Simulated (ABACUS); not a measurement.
## Run report: Rh, geometry relaxation (part 2 of 2)

Rh (Fm-3m, 1 atom in the cell); Kohn-Sham DFT of a periodic cell, AM05, PseudoDojo NC SR 0.4 PBEsol stringent, no spin polarisation (ABACUS 3.10.1); cutoff 1210.91 eV, 10×10×10 k-mesh, fermi-dirac of 0.05 eV. The structure derives from an entry of the Crystallography Open Database.

Geometry of the input (Å; fractional positions):
```
0.0000  1.8979  1.8979
1.8979  0.0000  1.8979
1.8979  1.8979  0.0000
Rh 0.0000  0.0000  0.0000
```

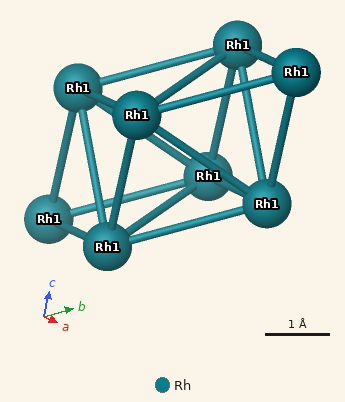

Figure 1. The geometry at step 2 of the log (ball-and-stick view of the cell of the calculation, seen slightly off an axis; atoms are numbered from 1 in the order of the input).

What the program printed, continued
```
----------------------------------------------------------
 E_KohnSham     -234.2844060596      -3187.6028749565
 E_KS(sigma->0) -234.2839511412      -3187.5966854736
 E_Harris       -234.2845304819      -3187.6045678087
 E_band         -5.9228339086        -80.5842894640
 E_one_elec     -49.5590955536       -674.2860872557
 E_Hartree      37.4627326103        509.7066261504
 E_xc           -37.4588597953       -509.6539337990
 E_Ewald        -184.7282734841      -2513.3571010863
 E_entropy(-TS) -0.0009098369        -0.0123789658
 E_descf        0.0000000000         0.0000000000
 E_exx          0.0000000000         0.0000000000
 E_Fermi        1.6702058658         22.7243166077
----------------------------------------------------------

 charge density convergence is achieved
 final etot is -3187.602875 eV
 EFERMI = 22.724316608 eV

 STATE ENERGY(eV) AND OCCUPATIONS    NSPIN == 1
[... levels at 12 further k points ...]

------------------------------------------------------------------------------------------
 TOTAL-FORCE (eV/Angstrom)
------------------------------------------------------------------------------------------
                       Rh1         0.0000000000         0.0000000000         0.0000000000
------------------------------------------------------------------------------------------

----------------------------------------------------------------
 TOTAL-STRESS (KBAR)
----------------------------------------------------------------
       -48.0225320138        -0.0000000000         0.0000000000
        -0.0000000000       -48.0225320138         0.0000000000
        -0.0000000000         0.0000000000       -48.0225320138
----------------------------------------------------------------
 TOTAL-PRESSURE: -48.022532 KBAR

 Largest gradient in force is 0.000000 eV/A.
 Threshold is 0.005000 eV/A.

 Largest gradient in stress is 48.022532 kbar.
 Threshold is 0.500000 kbar.

 Relaxation is not converged yet!
CARTESIAN COORDINATES ( UNIT =       1.889726124600 Bohr ).
    atom                   x                   y                   z     mag                  vx                  vy                  vz
tauc_Rh1            0.0000000000        0.0000000000        0.0000000000  0.0000        0.0000000000        0.0000000000        0.0000000000

                          Volume (Bohr^3) = 86.704222
                             Volume (A^3) = 12.848225

 Lattice vectors: (Cartesian coordinate: in unit of a_0)
            +0.000000           +1.858965           +1.858965
            +1.858965           +0.000000           +1.858965
            +1.858965           +1.858965           +0.000000
 Reciprocal vectors: (Cartesian coordinate: in unit of 2 pi/a_0)
            -0.268967           +0.268967           +0.268967
            +0.268967           -0.268967           +0.268967
            +0.268967           +0.268967           -0.268967

 -------------------------------------------
 STEP OF RELAXATION : 2
 -------------------------------------------

[... set-up of the moved cell ...]

 PW ALGORITHM --------------- ION=   2  ELEC=   1--------------------------------
 Notice: Threshold on eigenvalues was too large.
 hsover_error=0.170000 > DRHO=0.000130
 Origin diag ethr = 0.010000
 New diag ethr = 0.000001

 Density error is 0.000093979991
                          Error Threshold = 0.000000764336
----------------------------------------------------------
     Energy           Rydberg                 eV
----------------------------------------------------------
 E_KohnSham     -234.2826300850      -3187.5787115827
 E_Harris       -234.1953769515      -3186.3915717985
 E_Fermi        1.8060114824         24.5720468135
----------------------------------------------------------

[... 2 further cycles ...]
 PW ALGORITHM --------------- ION=   2  ELEC=   4--------------------------------

 Density error is 0.000000002905
                          Error Threshold = 0.000000001408
----------------------------------------------------------
     Energy           Rydberg                 eV
----------------------------------------------------------
 E_KohnSham     -234.2826659917      -3187.5792001180
 E_KS(sigma->0) -234.2822505033      -3187.5735471084
 E_Harris       -234.2823974851      -3187.5755468978
 E_band         -3.8926646094        -52.9624190908
 E_one_elec     -43.8078390381       -596.0362279855
 E_Hartree      35.6535051200        485.0908233047
 E_xc           -37.5351657900       -510.6921301190
 E_Ewald        -188.5923353068      -2565.9303592990
 E_entropy(-TS) -0.0008309768        -0.0113060192
 E_descf        0.0000000000         0.0000000000
 E_exx          0.0000000000         0.0000000000
 E_Fermi        1.8081211465         24.6007502664
----------------------------------------------------------

 charge density convergence is achieved
 final etot is -3187.57920011804 eV
 EFERMI = 24.60075026640 eV

 STATE ENERGY(eV) AND OCCUPATIONS    NSPIN == 1
[... levels at 12 further k points ...]

------------------------------------------------------------------------------------------
 TOTAL-FORCE (eV/Angstrom)
------------------------------------------------------------------------------------------
                       Rh1         0.0000000000         0.0000000000         0.0000000000
------------------------------------------------------------------------------------------

----------------------------------------------------------------
 TOTAL-STRESS (KBAR)
----------------------------------------------------------------
       152.9893757668         0.0000000000        -0.0000000000
         0.0000000000       152.9893757668        -0.0000000000
         0.0000000000        -0.0000000000       152.9893757668
----------------------------------------------------------------
 TOTAL-PRESSURE: 152.989376 KBAR

 Largest gradient in force is 0.000000 eV/A.
 Threshold is 0.005000 eV/A.

 Largest gradient in stress is 152.989376 kbar.
 Threshold is 0.500000 kbar.

 Relaxation is not converged yet!
CARTESIAN COORDINATES ( UNIT =       1.889726124600 Bohr ).
    atom                   x                   y                   z     mag                  vx                  vy                  vz
tauc_Rh1            0.0000000000        0.0000000000        0.0000000000  0.0000        0.0000000000        0.0000000000        0.0000000000

                          Volume (Bohr^3) = 90.752999
                             Volume (A^3) = 13.448191

 Lattice vectors: (Cartesian coordinate: in unit of a_0)
            +0.000000           +1.887462           +1.887462
            +1.887462           +0.000000           +1.887462
            +1.887462           +1.887462           -0.000000
 Reciprocal vectors: (Cartesian coordinate: in unit of 2 pi/a_0)
            -0.264906           +0.264906           +0.264906
            +0.264906           -0.264906           +0.264906
            +0.264906           +0.264906           -0.264906

 -------------------------------------------
 STEP OF RELAXATION : 3
 -------------------------------------------

[... set-up of the moved cell ...]

 PW ALGORITHM --------------- ION=   3  ELEC=   1--------------------------------
 Notice: Threshold on eigenvalues was too large.
 hsover_error=0.170000 > DRHO=0.000370
 Origin diag ethr = 0.010000
 New diag ethr = 0.000002

 Density error is 0.000307290836
                          Error Threshold = 0.000002174563
----------------------------------------------------------
     Energy           Rydberg                 eV
----------------------------------------------------------
 E_KohnSham     -234.2845390995      -3187.6046850574
 E_Harris       -234.4477221825      -3189.8249048033
 E_Fermi        1.7097915092         23.2629069177
----------------------------------------------------------

[... 3 further cycles ...]
 PW ALGORITHM --------------- ION=   3  ELEC=   5--------------------------------

 Density error is 0.000000000286
                          Error Threshold = 0.000000000064
----------------------------------------------------------
     Energy           Rydberg                 eV
----------------------------------------------------------
 E_KohnSham     -234.2846598971      -3187.6063285925
 E_KS(sigma->0) -234.2842157999      -3187.6002863398
 E_Harris       -234.2846787876      -3187.6065856113
 E_band         -5.3963928620        -73.4216915703
 E_one_elec     -48.0399579734       -653.6171601192
 E_Hartree      36.9794040333        503.1306034971
 E_xc           -37.4782206861       -509.9173522331
 E_Ewald        -185.7449970764      -2527.1903352319
 E_entropy(-TS) -0.0008881944        -0.0120845054
 E_descf        0.0000000000         0.0000000000
 E_exx          0.0000000000         0.0000000000
 E_Fermi        1.7059402199         23.2105074380
----------------------------------------------------------

 charge density convergence is achieved
 final etot is -3187.60632859251 eV
 EFERMI = 23.21050743796 eV

 STATE ENERGY(eV) AND OCCUPATIONS    NSPIN == 1
[... levels at 12 further k points ...]

------------------------------------------------------------------------------------------
 TOTAL-FORCE (eV/Angstrom)
------------------------------------------------------------------------------------------
                       Rh1         0.0000000000         0.0000000000         0.0000000000
------------------------------------------------------------------------------------------

----------------------------------------------------------------
 TOTAL-STRESS (KBAR)
----------------------------------------------------------------
        -0.8461574712         0.0000000000         0.0000000000
         0.0000000000        -0.8461574712        -0.0000000000
         0.0000000000        -0.0000000000        -0.8461574712
----------------------------------------------------------------
 TOTAL-PRESSURE: -0.846157 KBAR

 Largest gradient in force is 0.000000 eV/A.
 Threshold is 0.005000 eV/A.

 Largest gradient in stress is 0.846157 kbar.
 Threshold is 0.500000 kbar.

 Relaxation is not converged yet!
CARTESIAN COORDINATES ( UNIT =       1.889726124600 Bohr ).
    atom                   x                   y                   z     mag                  vx                  vy                  vz
tauc_Rh1            0.0000000000        0.0000000000        0.0000000000  0.0000        0.0000000000        0.0000000000        0.0000000000

                          Volume (Bohr^3) = 90.729342
                             Volume (A^3) = 13.444685

 Lattice vectors: (Cartesian coordinate: in unit of a_0)
            +0.000000           +1.887298           +1.887298
            +1.887298           +0.000000           +1.887298
            +1.887298           +1.887298           -0.000000
 Reciprocal vectors: (Cartesian coordinate: in unit of 2 pi/a_0)
            -0.264929           +0.264929           +0.264929
            +0.264929           -0.264929           +0.264929
            +0.264929           +0.264929           -0.264929

 -------------------------------------------
 STEP OF RELAXATION : 4
 -------------------------------------------

[... set-up of the moved cell ...]

 PW ALGORITHM --------------- ION=   4  ELEC=   1--------------------------------
 Notice: Threshold on eigenvalues was too large.
 hsover_error=0.170000 > DRHO=0.000057
 Origin diag ethr = 0.010000
 New diag ethr = 0.000000

 Density error is 0.000057873193
                          Error Threshold = 0.000000336870
----------------------------------------------------------
     Energy           Rydberg                 eV
----------------------------------------------------------
 E_KohnSham     -234.2846374409      -3187.6060230598
 E_Harris       -234.2136581714      -3186.6403005556
 E_Fermi        1.7048147853         23.1951951143
----------------------------------------------------------

[... 2 further cycles ...]
 PW ALGORITHM --------------- ION=   4  ELEC=   4--------------------------------

 Density error is 0.000000001735
                          Error Threshold = 0.000000000782
----------------------------------------------------------
     Energy           Rydberg                 eV
----------------------------------------------------------
 E_KohnSham     -234.2846599532      -3187.6063293566
 E_KS(sigma->0) -234.2842160236      -3187.6002893841
 E_Harris       -234.2844849451      -3187.6039482484
 E_band         -5.3880585011        -73.3082967724
 E_one_elec     -48.0160384729       -653.2917186181
 E_Hartree      36.9719780099        503.0295672649
 E_xc           -37.4785719494       -509.9221314149
 E_Ewald        -185.7611396816      -2527.4099666435
 E_entropy(-TS) -0.0008878593        -0.0120799449
 E_descf        0.0000000000         0.0000000000
 E_exx          0.0000000000         0.0000000000
 E_Fermi        1.7065086934         23.2182419165
----------------------------------------------------------

 charge density convergence is achieved
 final etot is -3187.60632935659 eV
 EFERMI = 23.21824191647 eV

 STATE ENERGY(eV) AND OCCUPATIONS    NSPIN == 1
 1/12 kpoint (Cartesian) = 0.00000 0.00000 0.00000 (1291 pws)
       1     -55.724601       0.002000
       2     -23.182264       0.002000
       3     -23.182264       0.002000
       4     -23.182264       0.002000
       5      14.940344       0.002000
       6      19.968637       0.002000
       7      19.968637       0.002000
       8      19.968637       0.002000
       9      22.167417       0.002000
      10      22.167417       0.002000
      11      39.215441       0.000000
      12      44.782988       0.000000
      13      44.782988       0.000000

 2/12 kpoint (Cartesian) = 0.02649 0.02649 0.02649 (1309 pws)
       1     -55.712752       0.016000
       2     -23.260813       0.016000
       3     -23.192849       0.016000
       4     -23.192849       0.016000
       5      15.342369       0.016000
       6      19.796636       0.016000
       7      20.121815       0.016000
       8      20.121815       0.016000
       9      22.087466       0.016000
      10      22.087466       0.016000
      11      39.783535       0.000000
      12      42.896563       0.000000
      13      45.370519       0.000000

 3/12 kpoint (Cartesian) = 0.05299 0.05299 0.05299 (1324 pws)
       1     -55.681624       0.016000
       2     -23.463930       0.016000
       3     -23.220434       0.016000
       4     -23.220434       0.016000
       5      16.324786       0.016000
       6      19.603454       0.016000
       7      20.356920       0.016000
       8      20.356920       0.016000
       9      22.109619       0.016000
      10      22.109619       0.016000
      11      39.896399       0.000000
      12      40.828431       0.000000
      13      46.926531       0.000000

 4/12 kpoint (Cartesian) = 0.07948 0.07948 0.07948 (1320 pws)
       1     -55.642935       0.016000
       2     -23.710216       0.016000
       3     -23.254333       0.016000
       4     -23.254333       0.016000
       5      16.963208       0.016000
       6      20.251595       0.016000
       7      20.251595       0.016000
       8      20.437704       0.016000
       9      22.676413       0.016000
      10      22.676413       0.016000
      11      36.822814       0.000000
      12      40.377798       0.000000
      13      47.731589       0.000000

 5/12 kpoint (Cartesian) = 0.10597 0.10597 0.10597 (1302 pws)
       1     -55.611461       0.016000
       2     -23.905835       0.016000
       3     -23.281596       0.016000
       4     -23.281596       0.016000
       5      16.898842       0.016000
       6      20.003496       0.016000
       7      20.003496       0.016000
       8      22.466102       0.016000
       9      23.437588       0.000197
      10      23.437588       0.000197
      11      33.676018       0.000000
      12      39.173215       0.000000
      13      45.594271       0.000000

 6/12 kpoint (Cartesian) = 0.13246 0.13246 0.13246 (1308 pws)
       1     -55.599398       0.008000
       2     -23.979741       0.008000
       3     -23.291977       0.008000
       4     -23.291977       0.008000
       5      16.808791       0.008000
       6      19.895527       0.008000
       7      19.895527       0.008000
       8      23.765595       0.000000
       9      23.782337       0.000000
      10      23.782337       0.000000
      11      31.999162       0.000000
      12      38.697356       0.000000
      13      44.701832       0.000000

[... levels at 6 further k points ...]

------------------------------------------------------------------------------------------
 TOTAL-FORCE (eV/Angstrom)
------------------------------------------------------------------------------------------
                       Rh1         0.0000000000         0.0000000000         0.0000000000
------------------------------------------------------------------------------------------

----------------------------------------------------------------
 TOTAL-STRESS (KBAR)
----------------------------------------------------------------
         0.3960189038         0.0000000000         0.0000000000
         0.0000000000         0.3960189038        -0.0000000000
         0.0000000000        -0.0000000000         0.3960189038
----------------------------------------------------------------
 TOTAL-PRESSURE: 0.396019 KBAR

 Largest gradient in force is 0.000000 eV/A.
 Threshold is 0.005000 eV/A.

 Largest gradient in stress is 0.396019 kbar.
 Threshold is 0.500000 kbar.

 Relaxation is converged!

 --------------------------------------------
 !FINAL_ETOT_IS -3187.6063293565866843 eV
 --------------------------------------------
```

Trajectory as extended XYZ (Å, eV, eV/Å), 4 frames, from step=0 to step=3
```
1
Lattice="0.0000 1.8979 1.8979 1.8979 0.0000 1.8979 1.8979 1.8979 0.0000" Properties=species:S:1:pos:R:3:forces:R:3 step=0 energy=-3187.60288 pressure_GPa=-4.80
Rh    0.0000    0.0000    0.0000    0.0000   0.0000   0.0000
1
Lattice="0.0000 1.8590 1.8590 1.8590 0.0000 1.8590 1.8590 1.8590 0.0000" Properties=species:S:1:pos:R:3:forces:R:3 step=1 energy=-3187.57920 pressure_GPa=15.30
Rh    0.0000    0.0000    0.0000    0.0000   0.0000   0.0000
1
Lattice="0.0000 1.8875 1.8875 1.8875 0.0000 1.8875 1.8875 1.8875 -0.0000" Properties=species:S:1:pos:R:3:forces:R:3 step=2 energy=-3187.60633 pressure_GPa=-0.08
Rh    0.0000    0.0000    0.0000    0.0000   0.0000   0.0000
1
Lattice="0.0000 1.8873 1.8873 1.8873 0.0000 1.8873 1.8873 1.8873 -0.0000" Properties=species:S:1:pos:R:3:forces:R:3 step=3 energy=-3187.60633 pressure_GPa=0.04
Rh    0.0000    0.0000    0.0000    0.0000   0.0000   0.0000
```

Command: `OMP_NUM_THREADS=1 mpirun -np 4 abacus > log`.
